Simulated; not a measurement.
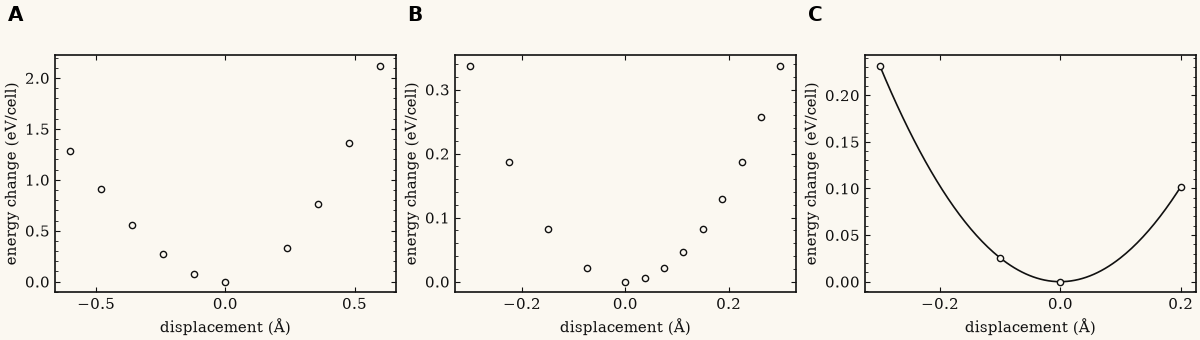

Each panel shows the energy change against displacement for one of these solids: AlCu₃, Pm-3m (No. 221), 12.0 Å³/atom, direction [-1.0, 0.0, 0.0], moved atom 1; P, Pmna (No. 53), 127.1 Å³/atom, direction [0.70711, 0.70711, 0.0], moved atom 1; ScAl₃, I4/mmm (No. 139), 17.4 Å³/atom, direction [0.0, -1.0, 0.0], moved atom 2.

Calculation: one atom of a crystal moved along a line, all else fixed, by plane-wave density functional theory with PAW datasets, free energies less that of the undisturbed cell; scalar-relativistic. Level: PBEsol, no spin polarisation.

Match the panels to the solids.

Answer. A is P (energy change from 0.00 eV/cell to 2.12 eV/cell); B is AlCu₃ (energy change from 0.0000 eV/cell to 0.3369 eV/cell); C is ScAl₃ (energy change from 0.0000 eV/cell to 0.2314 eV/cell).

Time and hardware: 23 of the runs behind this (PBEsol single point; inputs of 4 atoms) took 4.8 s to 1.9 min of wall time each (median 20 s), on 1 to 2 threads of various AMD EPYC and Intel Xeon processors. The hosts were shared with other jobs. The program was a development build.
